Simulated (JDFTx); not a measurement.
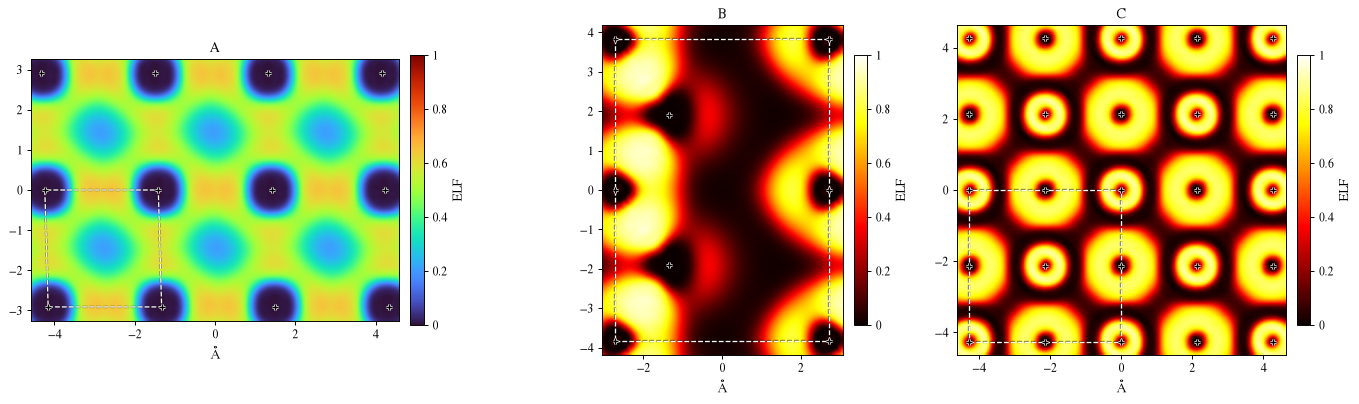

The ELF of 3 systems, each on a plane through atoms (crosses mark nuclei in the plane).

These are results of JDFTx 1.7.0 (patched build), Kohn-Sham DFT of a periodic cell, PBE, PseudoDojo-SR-PBE-0.5-standard, not measurements.

System 1: MgO, the (001) plane of the conventional cell. Space group Fm-3m; a cell that goes back to a database of computed crystals (as listed there, or changed since), not necessarily the ambient phase; computed pressure about −2 GPa in this cell.

```
CELL_PARAMETERS angstrom
4.27626 0.00000 0.00000
0.00000 4.27626 0.00000
0.00000 0.00000 4.27626
ATOMIC_POSITIONS crystal
Mg 0.00000 0.00000 0.00000
Mg 0.50000 0.50000 0.00000
Mg 0.50000 0.00000 0.50000
Mg 0.00000 0.50000 0.50000
O 0.50000 0.00000 0.00000
O 0.00000 0.50000 0.00000
O 0.00000 0.00000 0.50000
O 0.50000 0.50000 0.50000
```

System 2: AlP, the (011) plane of the conventional cell. Space group F-43m; computed pressure about 5 GPa in this cell.

```
CELL_PARAMETERS angstrom
5.41442 0.00000 0.00000
0.00000 0.00000 -5.41442
0.00000 5.41442 0.00000
ATOMIC_POSITIONS crystal
P 0.75000 0.75000 0.25000
P 0.25000 0.75000 0.75000
P 0.25000 0.25000 0.25000
P 0.75000 0.25000 0.75000
Al 0.50000 0.50000 0.00000
Al 0.00000 0.50000 0.50000
Al 0.00000 0.00000 0.00000
Al 0.50000 0.00000 0.50000
```

System 3: Al, the (101) plane of the conventional cell. Space group P-1; changed on purpose from its base cell (cell strained at random at fixed volume).

```yaml
crystal:
  lattice:
    - [1.99536, -1.97750, 0.05625]
    - [-0.04789, -1.96914, -2.02685]
    - [1.99269, 0.05357, -2.03253]
  atoms:
    - { symbol: Al, position: [0.50000, 0.50000, 0.00000] }
```

**Match each panel to its system.**

Panel A is system 3, Al: the plane holds Al. Al–Al (2.83 Å): the ELF peaks at about 0.65 between the atoms. Panel B is system 2, AlP: the plane holds P and Al. Al–P (2.34 Å): the ELF peaks at about 0.95 between the atoms; a shared electron pair. Panel C is system 1, MgO: the plane holds Mg and O. Mg–O (2.14 Å): the ELF peaks at about 0.85 in the valence shell of O, 0.6 Å from its nucleus, and is about 0.35 at the midpoint: an ionic contact with no shared pair.

Wall time of the runs: PBE equation of state (2 runs, 2 atoms), 18 to 39 s each; PBE single point, 71 s. They ran on one thread of Arm Neoverse V2 or Intel Xeon Platinum 8488C (Sapphire Rapids). Launch command of the longest: `jdftx -c 1 -i Al.in -o Al.out`. Each time covers all that its run computed. The hosts were shared, so the times are rough.
